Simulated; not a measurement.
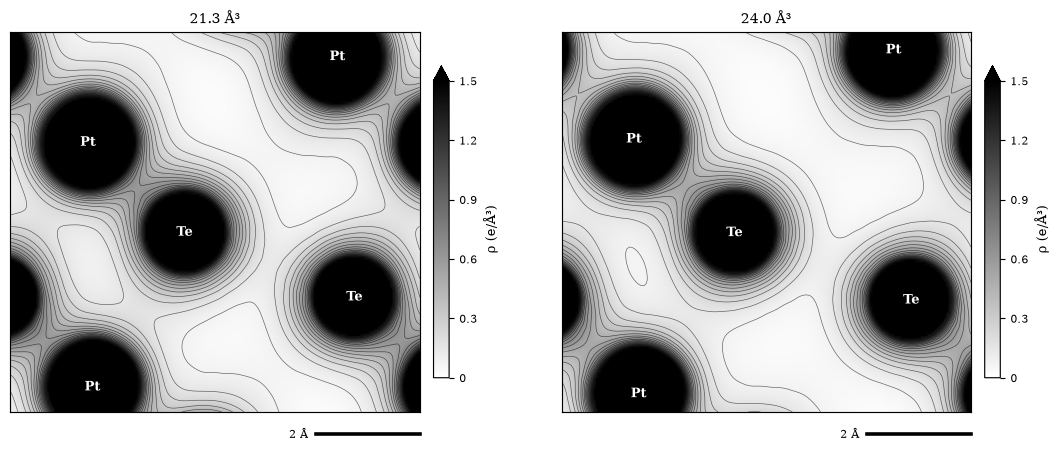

TePt. The valence charge density (pseudo) of cells scaled evenly to different volumes (given per atom above each panel), on the (101̄) plane of each (indices in the axes of the cell below), at one length scale and on one colour scale.

Method: Kohn-Sham DFT of a periodic cell, LDA, built-in PAW.

In a PAW calculation such maps are meaningful between the atoms, not at the nuclei.

The largest cell:

```
Pt Te
1.0
     4.04086    0.00000    0.00000
    -2.02043    1.16650    6.79168
     2.02043   -3.49949    0.00000
Pt Te
2 2
Direct
  0.12967 0.38900 0.12967
  0.87033 0.61100 0.87033
  0.40200 0.20600 0.40200
  0.59800 0.79400 0.59800
```

| volume (Å³/atom) | Te–Pt contact in the plane (Å) | ρ at its midpoint (e/Å³) | pressure (GPa) | 
| --- | --- | --- | --- |
| 21.29 | 2.540 | 0.608 | 6.3 | 
| 23.10 | 2.610 | ? | ? | 
| 24.01 | 2.643 | 0.510 | −9.1 | 

### What values belong in the row with question marks?

Over the known rows ln ρ falls by 1.71 per Å of Te–Pt distance (the line through the two), which gives 0.540 e/Å³ at 2.610 Å; the calculation gives 0.540 e/Å³. For the pressure, a straight line in volume between the neighbouring rows gives −3.9 GPa; the calculation gives −5.2, lower because pressure rises ever faster on compression.

Run times: 3 timed runs behind this (LDA single point; inputs of 4 atoms) needed 6.5 to 6.8 s of wall time each, on 2 threads of Arm Neoverse V2. Launch command: `dft run input.yaml --threads 2 --pin off --max-ram 5632MiB --backend cpu --events-out ev --progress --plain --runs-dir out`. The hosts were shared, and the program was a development build.
